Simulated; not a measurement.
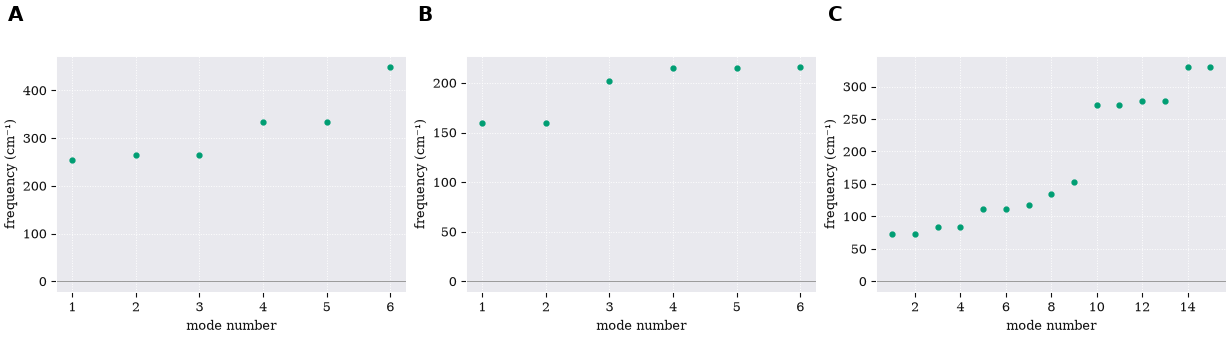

Each panel shows the zone-centre optical phonon frequencies (the three acoustic modes are left out) for one of these solids: Al₂Ru, I4/mmm (No. 139), 13.4 Å³/atom; Hf₂S, P6_3/mmc (No. 194), 18.4 Å³/atom; PtSe₂, P-3m1 (No. 164), 19.6 Å³/atom.

Computed with an electronic-structure code: harmonic phonon frequencies at the zone centre with atoms at rest in the given cell, without the long-range term of polar modes, the three translations left out, imaginary frequencies are negative; plane waves with PAW datasets, Γ-centred k mesh. Level: LDA, no spin polarisation.

> Match the panels to the solids.

A is Al₂Ru (modes from 254.2 to 449.4 cm⁻¹); B is PtSe₂ (modes from 159.7 to 216.2 cm⁻¹); C is Hf₂S (modes from 73.3 to 330.4 cm⁻¹).

For Al₂Ru, limits of the calculation: metal sensitive to the k mesh.

For Hf₂S, limits of the calculation: metal sensitive to the k mesh.

For PtSe₂, limits of the calculation: metal sensitive to the k mesh.

Time and hardware: 3 timed runs behind this (LDA phonon) took 87 s to 6.4 min of wall time each, on 1 to 2 threads of various AMD EPYC and Intel Xeon processors. The hosts were shared, so the times are rough. The program was a development build.
